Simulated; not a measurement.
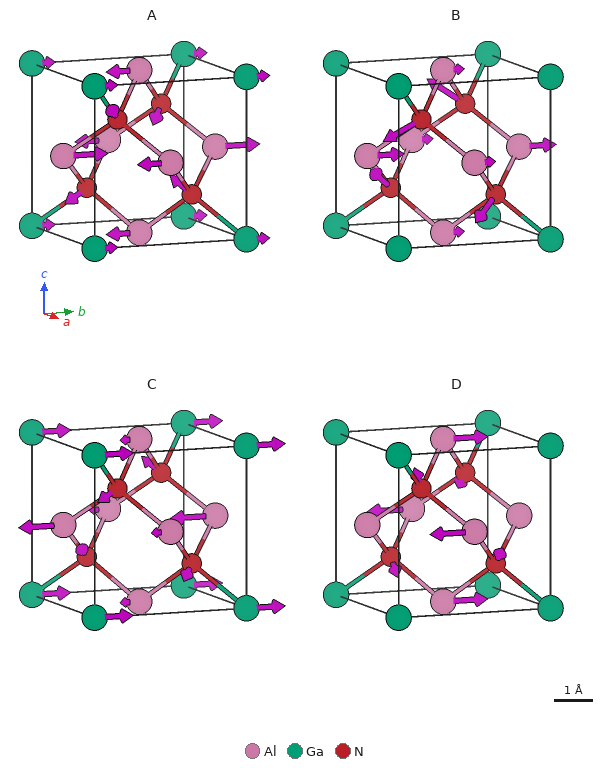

Four optical modes of a crystal of Al₃GaN₄ at the zone centre, in no order (one member of each degenerate set). The purple arrows are the displacements of the atoms (eigenvector over the root of the mass), of arbitrary overall length and sign. The picture is a ball-and-stick view of the cell of the calculation, seen slightly off an axis.

Level of theory: DFT PBEsol, scalar-relativistic, plane waves, PAW. Set-up: plane-wave cutoff 420 eV; k-point mesh 6 × 6 × 6; occupations fixed; no spin polarisation.

Frequencies are those without the non-analytic (LO–TO) term.

> Order them from the lowest to the highest frequency (imaginary ones first).

C (242 cm⁻¹), D (327 cm⁻¹), A (518 cm⁻¹), B (658 cm⁻¹). C, T₂: It mainly bends the Al–N, Ga–N bonds; the kinetic energy is shared as Ga 52 %, Al 34 %, N 14 %. D, T₁: The Ga atoms stay at rest; atoms of one kind move against one another, with no net shift of any sublattice; it mainly bends the Al–N, Ga–N bonds; the kinetic energy is shared as Al 80 %, N 20 %. A, T₂: The kinetic energy is shared as Al 62 %, N 25 %, Ga 13 %. B, T₂: The Ga atoms hardly move; it stretches short Al–N bonds (1.90 Å); the kinetic energy is shared as N 71 %, Al 29 %.

Cost: a run of the PBEsol phonon calculation behind this needed 2.2 min of wall time on 2 threads of Intel Xeon at 2.7 GHz, with a peak memory of 1.4 GiB. Launch command: `dft run input.yaml --threads 2 --pin off --max-ram 7168MiB --backend cpu --events-out ev --progress --plain --runs-dir out`. The host was shared, and the program was a development build.
